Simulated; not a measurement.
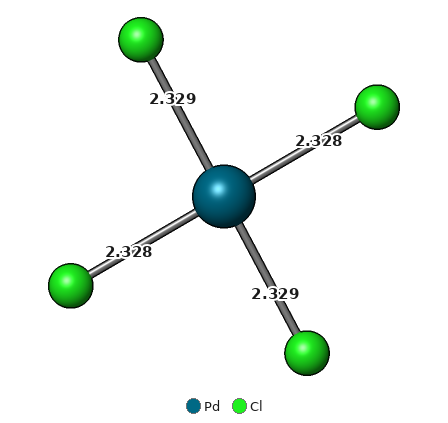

The surroundings of site Pd1 (at 0.000, 0.000, 0.500) in PdCl2 in space group P2_1/c, with bond lengths in Å.

The cell is taken from the end point of a relaxation with DFT PBE, scalar-relativistic, plane waves, PAW.

```xyz
6
Lattice="6.4978 0.0000 0.0000 0.0000 4.4446 0.0000 -2.1075 0.0000 5.9576" Properties=species:S:1:pos:R:3 pbc="T T T"
Pd   -1.0537    0.0000    2.9788
Pd    0.0000    2.2223    0.0000
Cl    0.7177    0.7963    1.6953
Cl    4.7264    3.0186    1.2835
Cl    3.6727    3.6483    4.2623
Cl   -0.3361    1.4260    4.6742
```

Bond valence s = exp((R0 − d)/b), R0 fitted to published crystal structures with b = 0.37 Å; R0 in Å: Pd2+–Cl 2.038.

Calculate the bond-valence sum of Pd1 from the bonds drawn.

Answer. 2 × 0.457 + 2 × 0.455 = 1.82 v.u., against a formal valence of 2: underbonded (bonds long for this ion) by 0.18.

And over the whole structure?

Answer.
| site | x, y, z | formal valence | bond-valence sum | difference |
| --- | --- | --- | --- | --- |
| Pd1 | 0.000, 0.000, 0.500 | +2 | 1.87 | -0.13 |
| Cl1 | 0.203, 0.179, 0.285 | −1 | 0.93 | -0.07 |

These sums include all anions within 5 Å. The global instability index (root mean square of the differences over all atoms) is 0.09 v.u.: little strain. Cells relaxed with PBE tend to have slightly long bonds, which lowers the sums.

Timing: the PBE cell relaxation behind this (6 atoms in its input) took 9.9 min of wall time on one thread of Arm Neoverse V2, with a peak memory of 0.71 GiB. Command: `dft run input.yaml --threads 1 --pin off --max-ram 2560MiB --backend cpu --events-out ev --progress --plain --runs-dir out`. The host was shared, so the time is rough. The program was a development build.
